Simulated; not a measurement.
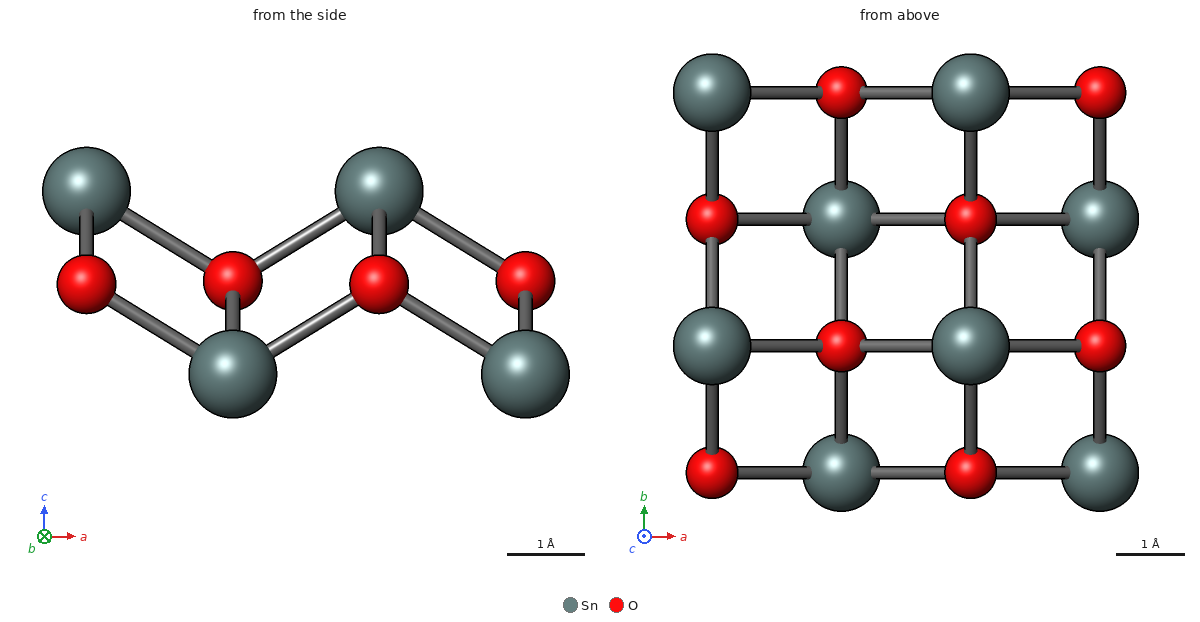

A ball-and-stick picture of a periodic sheet, seen from the side and from above. The surface normal points up in side views; the vacuum is left out. 2×2 cells are drawn in the plane, with atoms at the edges repeated.

The cell holds 2 Sn, 2 O.

**What is exposed at the top and at the bottom?**

The top face ends in Sn, the bottom face in Sn. The two faces are alike.

**What height do the atoms span?**

About 2.4 Å from the lowest to the highest atom.

**State the number of planes and their content from above.**

Three planes: Sn / O / Sn.

**How is it built?**

Around each Sn lie four O at about 2.2 Å. Around each O lie four Sn in a distorted tetrahedral arrangement at about 2.2 Å. The contacts within bonding distance build SnO layers parallel to the surface.

The cell started as a structure based on an entry of the Materials Project, from which a slab or single sheet was cut. The cell was then strained or its atoms displaced on purpose. The atoms were relaxed in a fixed cell with the program, DFT PBE+D3(BJ), scalar-relativistic, plane waves, PAW.

The PBE+D3(BJ) relaxation behind this (4 atoms in its input) needed 20 s (wall time) on 2 threads of Intel Xeon 6975P-C (Granite Rapids), with a peak memory of 0.73 GiB. The host was shared with other jobs. The program was a development build.
